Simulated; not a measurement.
System: substitution (removed P, added Si) in GaP.

Structure:
```
CELL_PARAMETERS angstrom
3.88110 0.00000 0.00000
-1.94050 3.36110 0.00000
0.00000 0.00000 6.39380
ATOMIC_POSITIONS crystal
Ga 0.66667 0.33333 0.50000
Ga 0.33333 0.66667 0.00000
P 0.66667 0.33333 0.87400
P 0.33333 0.66667 0.37400
```

Computed with an electronic-structure code: charge states of a point defect in a periodic supercell, each relaxed, energies over the elements' standard states with the Fermi level at the host's valence band top, point-charge and potential alignment terms added, no band filling term, levels over that top; plane waves with PAW datasets; energies extrapolated to zero smearing. Level: PBE, allowed.

```tsv
setting	value
host atoms in supercell	36
wave cutoff	420 eV
k mesh	2×2×2
occupations	Gaussian
smearing width	0.01 eV
k shift	(0.5, 0.5, 0.5) (mesh steps)
start displacement	0.05 Å
defect kind	substitution
removed element	P
added element	Si
defect place	(0.6667, 0.3333, 0.874) (fraction of the host cell vector)
host gap	1.287 eV
static dielectric xx yy zz	(12.17, 12.17, 12.96)
```

Describe the result: the formation energy of each charge state against the Fermi level.

The stable charge changes at 0.17 eV (0/−1) above the valence band top. Of the charges run, the lowest is 0 at the valence band top, −1 at mid-gap and −1 at the conduction band bottom, 1.29 eV higher. With the Fermi level at mid-gap the formation energy is 1.3 eV against the elements' standard states.

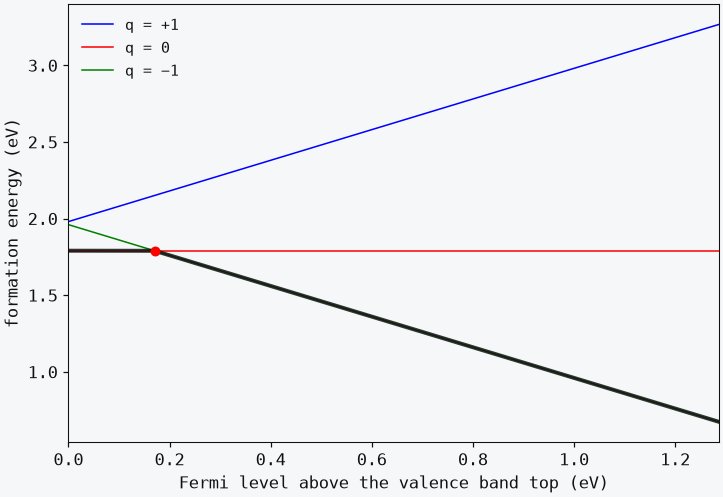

The thick line follows the lowest charge state; the axis spans the host's computed gap.

Caveats: a crossing between the sampled k points may be missed; bands overlap; charged cell in a neutralising background; coarse k mesh; narrow smearing for a metal; random start near the defect, other minima possible; small supercell; starting moments lost.

Wall-clock times with 36 atoms in the input: PBE single point, 12 s on 4 threads of Arm Neoverse V1; PBE relaxation (3 runs), 92 s to 4.7 min each on 4 threads of Intel Xeon Platinum 8259CL (Skylake/Cascade Lake). Launch command: `dft run input.yaml --threads 4 --pin off --max-ram 10240MiB --backend cpu --events-out ev --progress --plain --runs-dir out`. Each time covers all that its run computed. The machines were shared, so the times are rough. The program was a development build.
